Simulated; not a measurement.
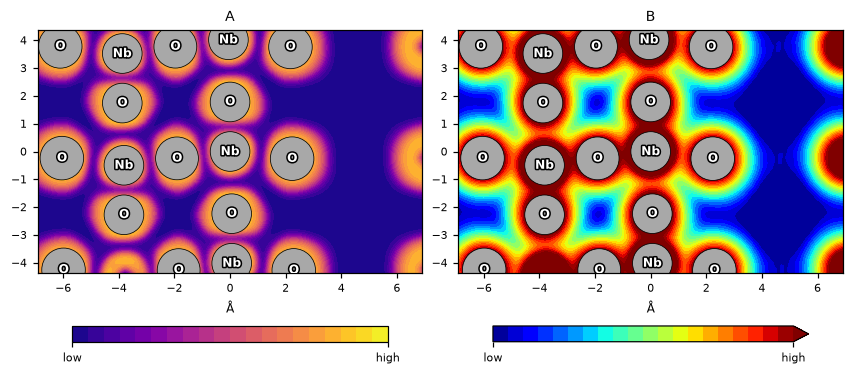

Nb2O5: 2 fields on the (010) plane of the conventional cell, with unlabelled colour scales. Grey discs cover the atomic cores.

Space group C2/m; a structure from a database of computed crystals, not necessarily the ambient phase; computed pressure about −2 GPa in this cell.

The calculation used Kohn-Sham DFT of a periodic cell, PBE, built-in PAW.

### Match the panels to the quantities (electron localisation function and valence pseudo-density).

Panel A: electron localisation function. Panel B: valence pseudo-density. From the grid: Nb–O (1.78 Å): ρ at the midpoint is about 1.5 e/Å³; the ELF peaks at about 0.80 in the valence shell of O, 0.5 Å from its nucleus, and drops to about 0.30 between the two atoms. Nb–O (1.92 Å): ρ is about 1 e/Å³ halfway; the ELF peaks at about 0.80 in the valence shell of O, 0.6 Å from its nucleus, and drops to about 0.25 between the two atoms (no localised pair shows between them).

Timing: the PBE relaxation behind this (7 atoms in its input) took 54 s (wall time) on 4 threads of Intel Xeon at 2.5 GHz (Skylake/Cascade Lake), with a peak memory of 0.52 GiB. The host was shared, and the program was a development build.
